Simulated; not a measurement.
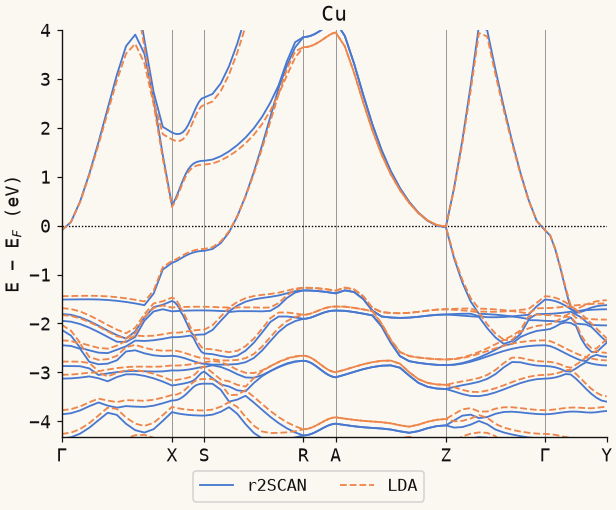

Band structures of Cu, space group Cmcm, 2 atoms in the primitive cell (a = 4.16 Å, b = 4.16 Å, c = 2.48 Å, α = 90.00°, β = 90.00°, γ = 145.93°), by two methods on the same cell. Each is counted from its own Fermi level.

How do the methods compare?

Answer. Both give a metal. Levels within 1 eV of the Fermi level differ by 0.03 eV on average and by 0.05 eV at most (between Γ and X). Filled levels 1 to 5 eV under it lie 0.10 eV higher on average in LDA than in r2SCAN.

Settings. r2SCAN: all-electron LAPW, no spin polarisation, no spin-orbit coupling, 11×11×11 k mesh, Fermi-Dirac smearing of 0.05 eV. LDA: all-electron LAPW, no spin polarisation, no spin-orbit coupling, 11×11×11 k mesh, Fermi-Dirac smearing of 0.05 eV.

In reduced coordinates of the cell that was run, X is (0.273, 0.273, 0), S is (0, 0.5, 0), R is (0, 0.5, 0.5), A is (0.273, 0.273, 0.5), Z is (0, 0, 0.5) and Y is (−0.5, 0.5, 0). The cell is at 0 GPa in r2SCAN and −8 GPa in LDA. This isn't the form of Cu at room conditions, which is fcc.

Wall time of the runs with 2 atoms in the input: r2SCAN band structure, 51 s on one thread of AMD EPYC 7R43 (Zen 3); LDA band structure, 2.4 min on one thread of Intel Xeon at 2.5 GHz (Skylake/Cascade Lake). This isn't a like-for-like benchmark. The hosts were shared, and the program was a development build.
